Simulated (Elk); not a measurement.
Single-point calculation of Mg

The run: single-point calculation of Mg (I4/mmm, 1 atom in the cell). Method and program: DFT, LDA (Perdew-Wang), all-electron APW+lo, Dirac cores, scalar-relativistic bands; ground state, no spin polarisation (Elk 11.2.3 (patched build)).

The structure derives from a Materials Project entry.

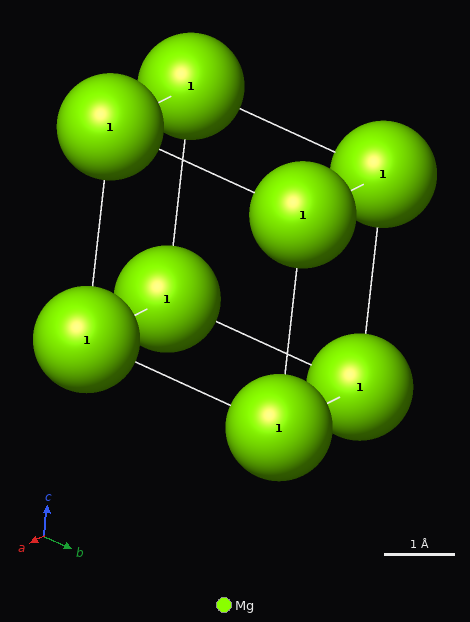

Fig. 1: The structure (spheres-only view of the cell of the calculation, seen slightly off an axis; atoms are numbered from 1 in the order of the input).

**Input file (elk.in)**
```
tasks
  0

xctype
  3

rgkmax
  7.5

gmaxvr
  14.0

lmaxapw
  9

lmaxo
  7

lmaxi
  2

nrmtscf
  1.5

lradstp
  4

nempty
  5

epspot
  1e-06

epsengy
  0.0001

maxscl
  150

swidth
  0.002

sppath
  './'

avec
  -3.46952134781 3.46952134781 3.17361365040
  3.46952134781 -3.46952134781 3.17361365040
  3.46952134781 3.46952134781 -3.17361365040

atoms
  1
  'Mg.in'
  1
  0.000000000000 0.000000000000 0.000000000000   0.000 0.000 0.000

ngridk
  12 12 12
```

Run on 1 thread of Arm Neoverse V1, 24 GiB of memory available, shared host.

Command:
```bash
OMP_NUM_THREADS=1 elk
```

**Standard output**
```
┌─────────────────────────────────┐
│ Elk code version 11.2.3 started │
└─────────────────────────────────┘

┌──────────────────┐
│ Current task : 0 │
└──────────────────┘

┌──────────────────┐
│ Elk code stopped │
└──────────────────┘
```

**INFO.OUT (set-up, first and last loops)**
```
┌─────────────────────────┐
│ Elk code version 11.2.3 │
└─────────────────────────┘

All units are atomic (Hartree, Bohr, etc.)

┌─────────────────────────────────────────────────┐
│ Ground-state run starting from atomic densities │
└─────────────────────────────────────────────────┘

Lattice vectors :
  -3.469521348       3.469521348       3.173613650
   3.469521348      -3.469521348       3.173613650
   3.469521348       3.469521348      -3.173613650

Reciprocal lattice vectors :
  0.9662091115E-17  0.9054830159      0.9899102410
  0.9054830159      0.9662091115E-17  0.9899102410
  0.9054830159      0.9054830159      0.1307195754E-16

Unit cell volume      :    152.8104923
Brillouin zone volume :    1.623253807

Muffin-tin inner radius fraction :   0.1000000000E-01

Nuclei treated as point charges

Species : 1 (Mg)
 parameters loaded from : Mg.in
 name : magnesium
 nuclear charge    :   -12.00000000
 electronic charge :    12.00000000
 atomic mass :    44305.30466
 muffin-tin radius :    2.200000000
 number of radial points in muffin-tin :    597
 inner part over the whole radius :   0.9104848433E-02
 number on inner part of muffin-tin    :    417
 approximate nuclear radius :   0.5710277704E-04
 number of mesh points to nuclear radius :    193
 atomic positions (lattice), magnetic fields (Cartesian) :
  1 :   0.00000000  0.00000000  0.00000000    0.00000000  0.00000000  0.00000000

Total number of atoms per unit cell :    1
Total muffin-tin volume :    44.60223810
 ratio of muffin-tin to unit cell volume :   0.2918794216

Spin treatment :
 spin-unpolarised

Number of Bravais lattice symmetries :   16
Number of crystal symmetries         :   16
Crystal has inversion symmetry
Real symmetric eigensolver will be used

k-point grid :     12    12    12
k-point offset :    0.000000000       0.000000000       0.000000000
k-point set is reduced with full crystal symmetry group
Total number of k-points :      163

Muffin-tin radius times maximum |G+k| :    7.500000000
 using average radius
Maximum |G+k| for APW functions       :    3.409090909
Maximum (1/2)|G+k|²                   :    5.810950413
Maximum |G| for potential and density :    14.00000000
Constant for pseudocharge density :    8
 order of it for each species :   15
 order of it for pair densities of each species (exact exchange by exxq0 0: 16) :   11
Radial integration step length :    4

G-vector grid sizes :     27    27    27
Number of G-vectors :     7059

Maximum angular momentum used for
 APW functions            :    9
 outer part of muffin-tin :    7
 inner part of muffin-tin :    2

Total nuclear charge    :   -12.00000000
Total core charge       :    2.000000000
Total valence charge    :    10.00000000
Total excess charge     :    0.000000000
Total electronic charge :    12.00000000

Effective Wigner radius, rₛ :    1.448642114

Number of empty states         :      5
Total number of valence states :     11
Total number of core states    :      2

Third-order local-orbitals added for an l without core states : T
Total number of local-orbitals :     21

Exchange-correlation functional :      3     0     0
 Perdew-Wang/Ceperley-Alder, Phys. Rev. B 45, 13244 (1992)
 gradient requirement :    0
 local density approximation (LDA)

Smearing type :    3
 Fermi-Dirac
Smearing width :   0.2000000000E-02
Effective electronic temperature (K) :    631.5500496

Mixing type :    3
 Broyden mixing, J. Phys. A: Math. Gen. 17, L317 (1984)

Kohn-Sham potential initialised from atomic data

┌──────────────────────────────┐
│ Self-consistent loop started │
└──────────────────────────────┘

┌─────────────────┐
│ Loop number : 1 │
└─────────────────┘

Energies :
 Fermi                       :     0.10389813299073
 sum of occupied eigenvalues :     -105.53475996978
 electron kinetic            :      199.34930547177
 core electron kinetic       :      134.00579663409
 Coulomb                     :     -383.31567493309
 Coulomb potential           :     -284.36615235217
 nuclear-nuclear             :     -38.891300161162
 electron-nuclear            :     -405.31903549511
 Hartree                     :      60.894660723184
 Madelung                    :     -241.13259875700
 xc potential                :     -20.517913089376
 exchange                    :     -14.685360520362
 correlation                 :    -0.90137709668877
 electron entropic           :    -0.13839854816835E-03
 total energy                :     -199.55324547692

Charges :
 core                        :    2.000000000
 valence                     :    10.00000000
 interstitial                :    1.516230926
 muffin-tins (core leakage)
  species : 1 (Mg)
   atom 1                    :    10.48376907     ( -0.3406489113E-06)
 total in muffin-tins        :    10.48376907
 total calculated charge     :    11.99998985
 total charge                :    12.00000000
 error                       :   0.1015067591E-04

[... loops left out ...]

┌──────────────────┐
│ Loop number : 12 │
└──────────────────┘

Energies :
 Fermi                       :     0.12747671497724
 sum of occupied eigenvalues :     -105.48249295111
 electron kinetic            :      199.48830570592
 core electron kinetic       :      134.01271196473
 Coulomb                     :     -383.41087615590
 Coulomb potential           :     -284.37697596860
 nuclear-nuclear             :     -38.891300161162
 electron-nuclear            :     -405.49940756503
 Hartree                     :      60.979831570290
 Madelung                    :     -241.22238817160
 xc potential                :     -20.593822688424
 exchange                    :     -14.695107260737
 correlation                 :    -0.90168157193297
 electron entropic           :    -0.14074641042498E-03
 total energy                :     -199.51950002907

Charges :
 core                        :    2.000000000
 valence                     :    10.00000000
 interstitial                :    1.511615589
 muffin-tins (core leakage)
  species : 1 (Mg)
   atom 1                    :    10.48838441     ( -0.3406489086E-06)
 total in muffin-tins        :    10.48838441
 total calculated charge     :    11.99998951
 total charge                :    12.00000000
 error                       :   0.1049147709E-04

┌──────────────────────────────┐
│ Self-consistent loop stopped │
└──────────────────────────────┘

Wrote STATE.OUT
```

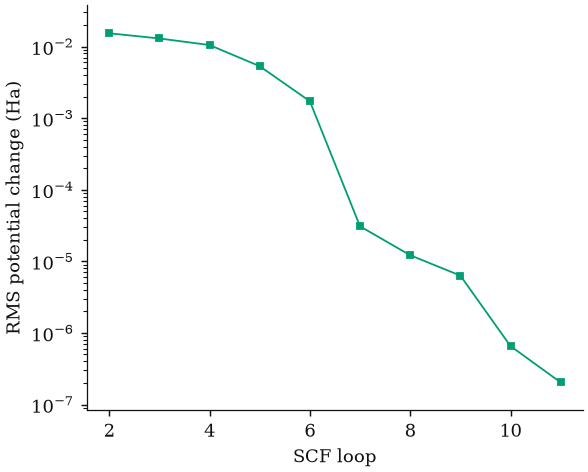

Fig. 2: Convergence of the self-consistent field: RMS potential change against the SCF loop. The residual falls at every step.

**Summary**

- outcome: converged
- space group (tolerance 0.01 Å): I4/mmm (139)
- total energy: −199.519500 hartree
- Fermi energy: 0.127477 hartree
- wall time: 11 s
- peak memory: 0.05 GiB
